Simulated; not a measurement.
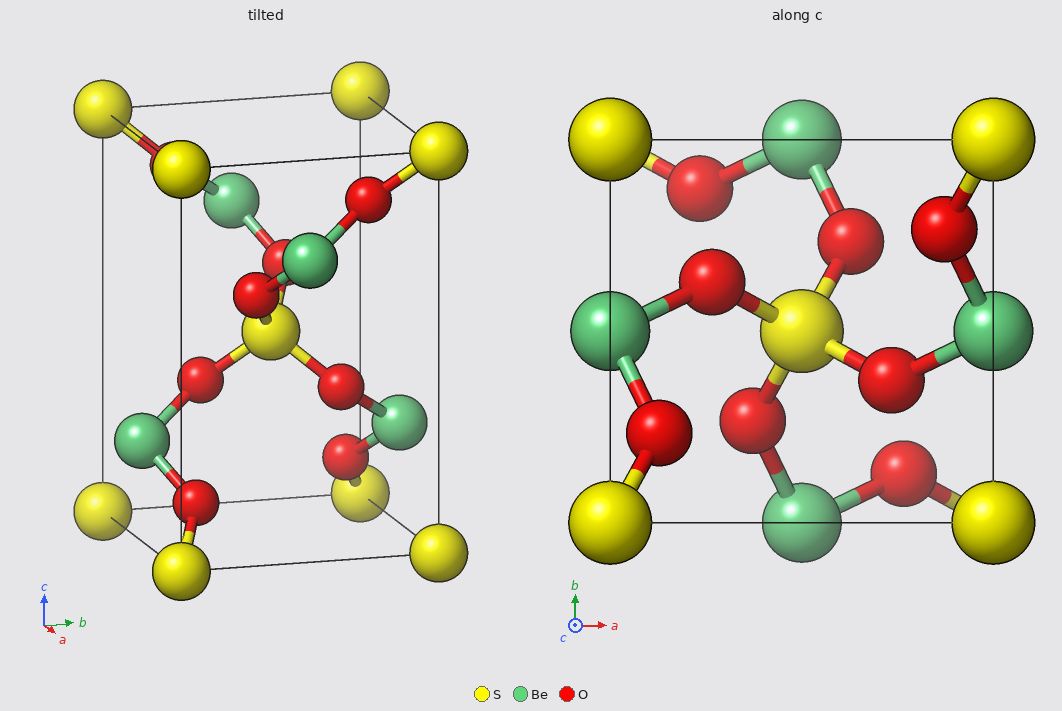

Structure drawing (ball-and-stick), viewed slightly off an axis and along the c axis. The box is the conventional unit cell; atoms on or close to its faces, edges and corners are drawn wherever they repeat. Cell: a = 4.49 Å, b = 4.49 Å, c = 6.90 Å, α = 90.00°, β = 90.00°, γ = 90.00°.

The model is a structure as deposited in the Crystallography Open Database; its atoms and cell weren't optimised. It went into a calculation with the program.

**Summary of the structure:**

The formula is BeSO₄. The atoms follow space group I-4 (No. 82); the Bravais lattice is body-centred tetragonal. The cell comprises 2 formula units: 2 Be, 2 S, 8 O. Each S has four O in a tetrahedral arrangement at about 1.5 Å. Each Be atom has four O in a distorted tetrahedral arrangement at about 1.6 Å around it. O is surrounded by one Be and one S in a bent arrangement (about 1.6 Å to Be, 1.5 Å to S). The bonds build a three-dimensional framework.

Computational set-up: DFT, PAW plane waves, PBE, 420 eV cutoff, k-points about 0.26 Å⁻¹ apart, Fermi-Dirac smearing of 0.1 eV, no spin polarisation.

**Is it conducting or gapped at this level?**

An insulator at this level, with a gap of 6.93 eV on the k-mesh.

**How charged are the atoms, by the Bader scheme?**

Be +1.75 e; S +3.90 e; O -1.41 e.

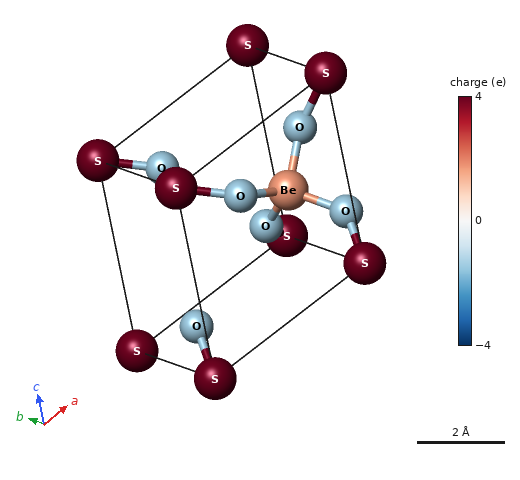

The atoms coloured by those charges. The run's cell of 6 atoms is drawn, so axes and origin can differ from the first picture.

**Do the forces and the stress vanish for this geometry?**

No. The largest force is 1.91 eV/Å, on O. The pressure is 4.4 GPa, so the cell would expand. The stress isn't hydrostatic: its largest component is 6.5 GPa in size.

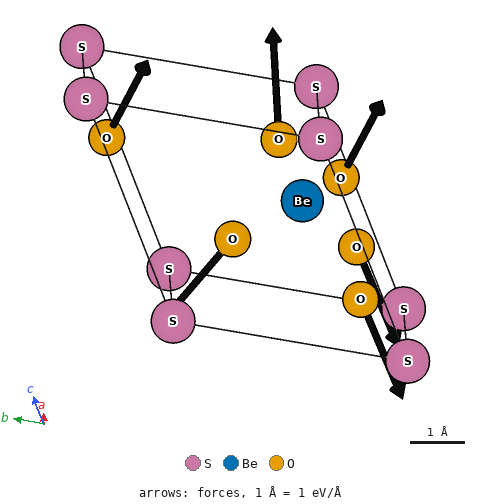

The forces as arrows. The run's cell of 6 atoms is drawn, so axes and origin can differ from the first picture.

Cost: the run behind this (6 atoms in its input) took 2.4 min (wall time) on one thread of Intel Xeon Platinum 8259CL (Skylake/Cascade Lake). The command was `dft run input.yaml --threads 1 --pin off --max-ram 2560MiB --backend cpu --events-out ev --progress --plain --runs-dir out`. The host was shared, and the program was a development build.
